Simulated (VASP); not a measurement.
# Geometry relaxation of VAu₄ (part 1 of 3)

- system: VAu₄ (5 atoms in the cell)
- method: Kohn-Sham DFT of a periodic cell, PBE, VASP PAW PBE potentials, recommended, spin-polarised (VASP 6.6.1)

The structure derives from a Materials Project entry. It belongs to a series of runs on one base structure; here: strain = -0.01.

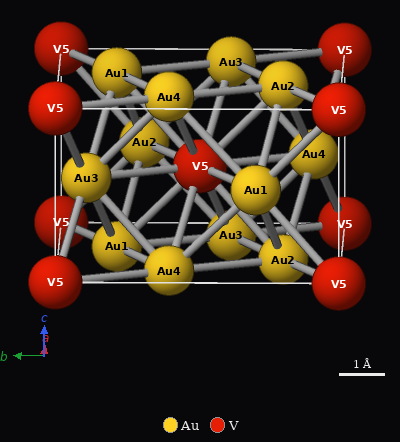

The input geometry (ball-and-stick view of the cell 2 times as large as that of the calculation, set on its symmetry axes, seen at an oblique angle; atoms are numbered from 1 in the order of the input). Near neighbours in the crystal (not all of them lie inside the picture): Au has 9 Au at 2.82 to 2.95 Å and 3 V at 2.85 to 2.87 Å; V has 12 Au at 2.85 to 2.87 Å.

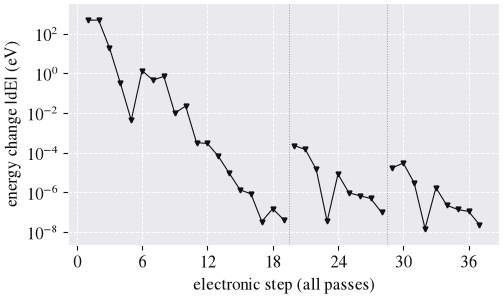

Convergence of the self-consistent field: energy change |dE| against the electronic step. Each stretch between dotted lines is the SCF of one geometry step of a relaxation. The 3 ionic steps take 9 to 19 electronic steps each. The density is held fixed in the first few steps, and dE rises again when its update begins.

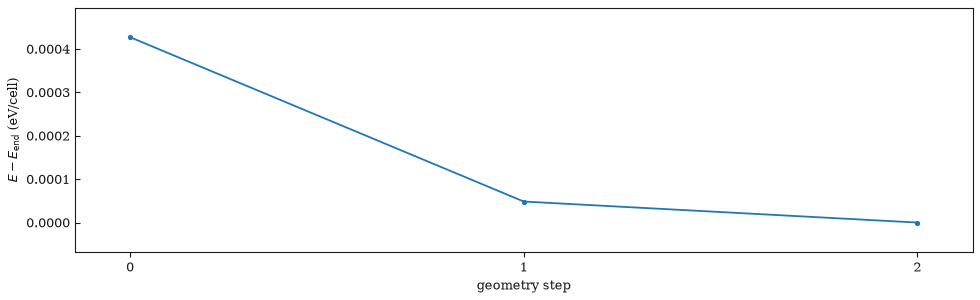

Progress of the relaxation, step by step (steps are counted from 0). The energy falls by 0.4 meV per cell of the calculation in 2 geometry steps. Largest force component: 0.05 eV/Å at the start, 0.0024 eV/Å at the end. The atoms keep their places (all moves are under 0.005 Å). The cell stays as it was. Distances before and after: Au1–Au2 2.948 → 2.956 Å. The space group stays I4/m (No. 87). (Atoms are counted from 1 in the order of the input.)

The input that produced these results follows, with the program's output.

INCAR:
```
PREC = Accurate ; ENCUT = 520
EDIFF = 1E-7 ; ISMEAR = -1
SIGMA = 0.05 ; LREAL = False
LASPH = True ; NELM = 150
ALGO = Fast ; ISIF = 2
LWAVE = False ; LCHARG = False
ISPIN = 2 ; MAGMOM = 0 0 0 0 2
LORBIT = 11 ; LMAXMIX = 4
GGA = PE ; IBRION = 2
NSW = 40 ; EDIFFG = -0.01
```

KPOINTS:
```
regular mesh
0
Gamma
  6 6 6
```

POSCAR:
```
VAu4
1.0
   -3.2130699230      3.2130699230      2.0150280200
    3.2130699230     -3.2130699230      2.0150280200
    3.2130699230      3.2130699230     -2.0150280200
Au V
4 1
Direct
    0.2047435500      0.6034164200      0.8081599700
    0.7952564500      0.3965835800      0.1918400300
    0.6034164200      0.7952564500      0.3986728700
    0.3965835800      0.2047435500      0.6013271300
    0.0000000000      0.0000000000      0.0000000000
```

Launched with:
```bash
cat potpaw_PBE.64/Au/POTCAR potpaw_PBE.64/V_sv/POTCAR > POTCAR
mpirun -np 1 vasp_std > vasp.out
```

OSZICAR:
```
N       E                     dE             d eps       ncg     rms          rms(c)
DAV:   1     0.479338574017E+03    0.47934E+03   -0.29421E+04  5064   0.165E+03
DAV:   2    -0.463045120879E+01   -0.48397E+03   -0.46820E+03  5301   0.416E+02
DAV:   3    -0.240648143938E+02   -0.19434E+02   -0.18845E+02  5704   0.813E+01
DAV:   4    -0.243871102544E+02   -0.32230E+00   -0.32108E+00  5512   0.104E+01
DAV:   5    -0.243914495103E+02   -0.43393E-02   -0.43382E-02  5480   0.130E+00    0.228E+01
RMM:   6    -0.230280507592E+02    0.13634E+01   -0.11780E+01  5044   0.217E+01    0.143E+01
RMM:   7    -0.225689116902E+02    0.45914E+00   -0.37381E+00  5045   0.118E+01    0.135E+01
RMM:   8    -0.218674948985E+02    0.70142E+00   -0.98508E-01  5054   0.648E+00    0.471E+00
RMM:   9    -0.218576351510E+02    0.98597E-02   -0.17602E-01  5073   0.239E+00    0.211E+00
RMM:  10    -0.218801452495E+02   -0.22510E-01   -0.38871E-02  5304   0.914E-01    0.454E-01
RMM:  11    -0.218804669497E+02   -0.32170E-03   -0.57525E-03  5568   0.409E-01    0.214E-01
RMM:  12    -0.218807576820E+02   -0.29073E-03   -0.12977E-03  5121   0.181E-01    0.140E-01
RMM:  13    -0.218806911722E+02    0.66510E-04   -0.49185E-04  5132   0.119E-01    0.453E-02
RMM:  14    -0.218807005318E+02   -0.93596E-05   -0.97218E-05  5469   0.487E-02    0.223E-02
RMM:  15    -0.218807018777E+02   -0.13459E-05   -0.17852E-05  5490   0.219E-02    0.137E-02
RMM:  16    -0.218807010424E+02    0.83534E-06   -0.54762E-06  5107   0.129E-02    0.583E-03
RMM:  17    -0.218807010087E+02    0.33730E-07   -0.15107E-06  4948   0.689E-03    0.322E-03
RMM:  18    -0.218807008588E+02    0.14988E-06   -0.35299E-07  3502   0.364E-03    0.113E-03
RMM:  19    -0.218807009010E+02   -0.42155E-07   -0.84815E-08  2979   0.163E-03
   1 F= -.21880701E+02 E0= -.21863890E+02  d E =-.218807E+02  mag=     1.7984
       N       E                     dE             d eps       ncg     rms          rms(c)
DAV:   1    -0.218809286816E+02   -0.22782E-03   -0.17705E-01  5328   0.173E+00    0.346E-02
RMM:   2    -0.218810735802E+02   -0.14490E-03   -0.14079E-03  5040   0.245E-01    0.380E-02
RMM:   3    -0.218810879522E+02   -0.14372E-04   -0.22213E-04  5044   0.922E-02    0.213E-02
RMM:   4    -0.218810879865E+02   -0.34279E-07   -0.42314E-05  5111   0.376E-02    0.229E-02
RMM:   5    -0.218810797295E+02    0.82570E-05   -0.19761E-05  5040   0.241E-02    0.120E-02
RMM:   6    -0.218810806814E+02   -0.95182E-06   -0.23614E-05  5041   0.248E-02    0.756E-03
RMM:   7    -0.218810800041E+02    0.67722E-06   -0.21402E-06  4783   0.895E-03    0.421E-03
RMM:   8    -0.218810795144E+02    0.48977E-06   -0.25140E-06  4733   0.693E-03    0.114E-03
RMM:   9    -0.218810796131E+02   -0.98739E-07   -0.78304E-07  4553   0.429E-03
   2 F= -.21881080E+02 E0= -.21864353E+02  d E =-.378712E-03  mag=     1.7933
       N       E                     dE             d eps       ncg     rms          rms(c)
DAV:   1    -0.218810969608E+02   -0.17446E-04   -0.36751E-02  5106   0.788E-01    0.156E-02
RMM:   2    -0.218811267780E+02   -0.29817E-04   -0.28951E-04  5040   0.111E-01    0.173E-02
RMM:   3    -0.218811297753E+02   -0.29974E-05   -0.45586E-05  5045   0.419E-02    0.986E-03
RMM:   4    -0.218811297903E+02   -0.14961E-07   -0.87222E-06  4901   0.171E-02    0.106E-02
RMM:   5    -0.218811280794E+02    0.17109E-05   -0.37370E-06  4752   0.107E-02    0.587E-03
RMM:   6    -0.218811283032E+02   -0.22380E-06   -0.59156E-06  4861   0.121E-02    0.362E-03
RMM:   7    -0.218811281666E+02    0.13658E-06   -0.51054E-07  4515   0.436E-03    0.208E-03
RMM:   8    -0.218811280576E+02    0.10897E-06   -0.54813E-07  4514   0.327E-03    0.562E-04
RMM:   9    -0.218811280815E+02   -0.23864E-07   -0.19502E-07  2586   0.217E-03
   3 F= -.21881128E+02 E0= -.21864438E+02  d E =-.427181E-03  mag=     1.7910
```

Parts of OUTCAR:
```
PREC = Accurate
   ENCUT = 520
   EDIFF = 1E-7
   ISMEAR = -1
   LREAL = False
   LASPH = True
   NELM = 150
   ISIF = 2
   ISPIN = 2
   LORBIT = 11
   GGA = PE
   IBRION = 2
   NSW = 40
   EDIFFG = -0.01

 ion  position               nearest neighbor table
   1  0.205  0.603  0.808-   2 2.82   2 2.82   4 2.84   3 2.84   5 2.85   5 2.85   5 2.87   3 2.90
                             4 2.90   3 2.90   4 2.90   2 2.95
   2  0.795  0.397  0.192-   1 2.82   1 2.82   3 2.84   4 2.84   5 2.85   5 2.85   5 2.87   4 2.90
                             3 2.90   4 2.90   3 2.90   1 2.95
   3  0.603  0.795  0.399-   4 2.82   4 2.82   2 2.84   1 2.84   5 2.85   5 2.85   5 2.87   1 2.90
                             2 2.90   1 2.90   2 2.90   4 2.95
   4  0.397  0.205  0.601-   3 2.82   3 2.82   1 2.84   2 2.84   5 2.85   5 2.85   5 2.87   2 2.90
                             1 2.90   2 2.90   1 2.90   3 2.95
   5  0.000  0.000  0.000-   3 2.85   2 2.85   3 2.85   4 2.85   1 2.85   4 2.85   1 2.85   2 2.85
                             3 2.87   4 2.87   1 2.87   2 2.87

  LATTYP: Found a body centered tetragonal cell.
 ALAT       =     6.4261398460
 C/A-ratio  =     0.6271348176

  Lattice vectors:

 A1 = (  -3.2130699230,   3.2130699230,   2.0150280200)
 A2 = (   3.2130699230,  -3.2130699230,   2.0150280200)
 A3 = (   3.2130699230,   3.2130699230,  -2.0150280200)

Analysis of symmetry for initial positions (statically):
=====================================================================
 Subroutine PRICEL returns:
 Original cell was already a primitive cell.

 Routine SETGRP: Setting up the symmetry group for a
 body centered tetragonal supercell.

 Subroutine GETGRP returns: Found  8 space group operations
 (whereof  8 operations were pure point group operations)
 out of a pool of 16 trial point group operations.

The static configuration has the point symmetry C_4h.

Analysis of symmetry for dynamics (positions and initial velocities):
=====================================================================
 Subroutine PRICEL returns:
 Original cell was already a primitive cell.

 Routine SETGRP: Setting up the symmetry group for a
 body centered tetragonal supercell.

 Subroutine GETGRP returns: Found  8 space group operations
 (whereof  8 operations were pure point group operations)
 out of a pool of 16 trial point group operations.

The dynamic configuration has the point symmetry C_4h.

Analysis of structural, dynamic, and magnetic symmetry:
=====================================================================
 Subroutine PRICEL returns:
 Original cell was already a primitive cell.

 Routine SETGRP: Setting up the symmetry group for a
 body centered tetragonal supercell.

 Subroutine GETGRP returns: Found  8 space group operations
 (whereof  8 operations were pure point group operations)
 out of a pool of 16 trial point group operations.

The overall configuration has the point symmetry C_4h.

 Subroutine INISYM returns: Found  8 space group operations
 (whereof  8 operations are pure point group operations),
 and found     1 'primitive' translations

----------------------------------------------------------------------------------------

                                     Primitive cell

  volume of cell :      83.2111

  direct lattice vectors                    reciprocal lattice vectors
    -3.213069923  3.213069923  2.015028020     0.000000000  0.155614416  0.248135507
     3.213069923 -3.213069923  2.015028020     0.155614416  0.000000000  0.248135507
     3.213069923  3.213069923 -2.015028020     0.155614416  0.155614416  0.000000000

  length of vectors
     4.970711678  4.970711678  4.970711678     0.292894309  0.292894309  0.220072018

  position of ions in fractional coordinates (direct lattice)
     0.204743550  0.603416420  0.808159970
     0.795256450  0.396583580  0.191840030
     0.603416420  0.795256450  0.398672870
     0.396583580  0.204743550  0.601327130
     0.000000000  0.000000000  0.000000000

  ion indices of the primitive-cell ions
   primitive index   ion index
                 1           1
                 2           2
                 3           3
                 4           4
                 5           5

----------------------------------------------------------------------------------------

 KPOINTS: regular mesh

Automatic generation of k-mesh.
 Grid dimensions read from file:
 generate k-points for:    6    6    6

 Generating k-lattice:

  Cartesian coordinates                     Fractional coordinates (reciprocal lattice)
     0.000000000  0.025935736  0.041355918     0.166666667  0.000000000 -0.000000000
     0.025935736  0.000000000  0.041355918     0.000000000  0.166666667 -0.000000000
     0.025935736  0.025935736  0.000000000     0.000000000  0.000000000  0.166666667

  Length of vectors
     0.048815718  0.048815718  0.036678670

  Shift w.r.t. Gamma in fractional coordinates (k-lattice)
     0.000000000  0.000000000  0.000000000

 Subroutine IBZKPT returns following result:
 ===========================================

 Found     36 irreducible k-points:

 Following reciprocal coordinates:
            Coordinates               Weight
  0.000000  0.000000  0.000000      1.000000
  0.166667  0.000000  0.000000      8.000000
  0.333333  0.000000  0.000000      8.000000
  0.500000  0.000000 -0.000000      4.000000
  0.166667  0.166667  0.000000      8.000000
  0.333333  0.166667 -0.000000      8.000000
 -0.166667 -0.333333  0.000000      8.000000
  0.500000  0.166667 -0.000000      8.000000
 -0.166667  0.500000 -0.000000      8.000000
 -0.333333  0.166667  0.000000      8.000000
 -0.166667  0.333333  0.000000      8.000000
 -0.166667  0.166667  0.000000      4.000000
  0.333333  0.333333  0.000000      8.000000
  0.500000  0.333333 -0.000000      8.000000
 -0.333333  0.500000 -0.000000      8.000000
 -0.333333  0.333333  0.000000      4.000000
  0.500000  0.500000 -0.000000      2.000000
  0.166667  0.166667  0.166667      8.000000
  0.333333  0.166667  0.166667      8.000000
 -0.166667  0.166667  0.166667      4.000000
  0.333333  0.333333  0.166667      4.000000
 -0.333333  0.333333  0.166667      4.000000
 -0.333333  0.333333 -0.166667      4.000000
 -0.166667  0.333333  0.166667      8.000000
 [... further k-points ...]
```

Time and hardware: the PBE relaxation behind this (5 atoms in its input) took 4.6 min of wall time on one MPI rank of Intel Xeon 6975P-C (Granite Rapids). The host was shared with other jobs, which can slow a run.
